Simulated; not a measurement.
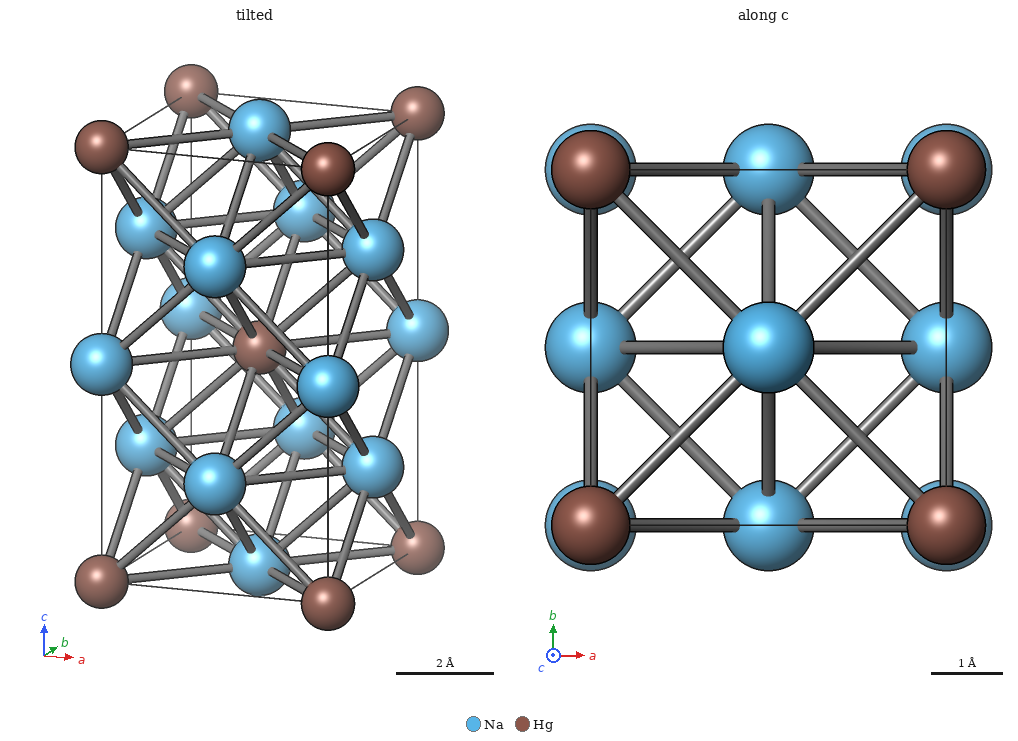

The crystal in a ball-and-stick representation, seen slightly off an axis and along the c axis. Atoms at the boundary of the conventional unit cell (the box) are drawn once for each face, edge or corner they touch. Cell: a = 5.02 Å, b = 5.02 Å, c = 9.25 Å, α = 90.00°, β = 90.00°, γ = 90.00°.

The structure comes from a structure listed in the Materials Project. Earlier steps of the study may have refined or changed the cell and positions. It was the input of a calculation with the program.

Q: Give a description of the structure.

A: The solid is Na3Hg. The structure has I4/mmm (No. 139) symmetry and a body-centred tetragonal lattice. The cell comprises 2 formula units: 6 Na, 2 Hg. Na is surrounded by eight Na and four Hg in a cuboctahedral arrangement (about 3.4 to 3.6 Å to Na, 3.4 to 3.6 Å to Hg). Around each Hg lie twelve Na in a cuboctahedral arrangement at about 3.4 to 3.6 Å. The bonds build a three-dimensional framework.

Computational set-up: DFT LDA, scalar-relativistic, plane waves, PAW, wavefunction cutoff 420 eV, k-points about 0.15 Å⁻¹ apart, Gaussian smearing of 0.1 eV, no spin polarisation.

Q: What does the calculation say: metal or gapped?

A: No gap: in this calculation bands cross the Fermi level.

Q: State the Bader charges by element.

A: Na +0.52 to +0.58 e; Hg -1.68 e.

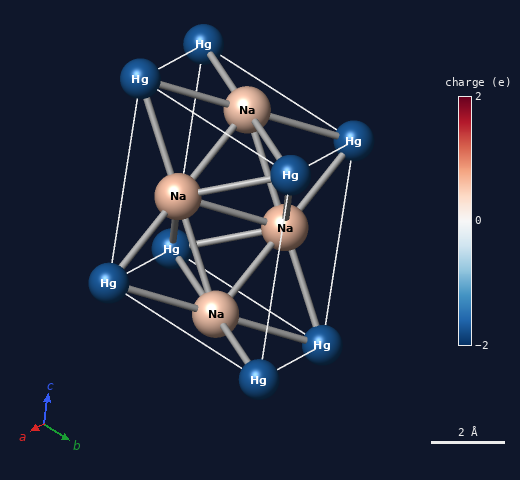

The atoms coloured by those charges. The run's cell of 4 atoms is drawn in a reduced setting, so axes and origin can differ from the first picture.

Q: Does this geometry sit at a stationary point of the energy?

A: No. All forces vanish to within 0.01 eV/Å. The pressure is -1.8 GPa, so the cell would contract.

The LDA single point behind this (4 atoms in its input) needed 49 s of wall time on one thread (processor not recorded). The program was a development build.
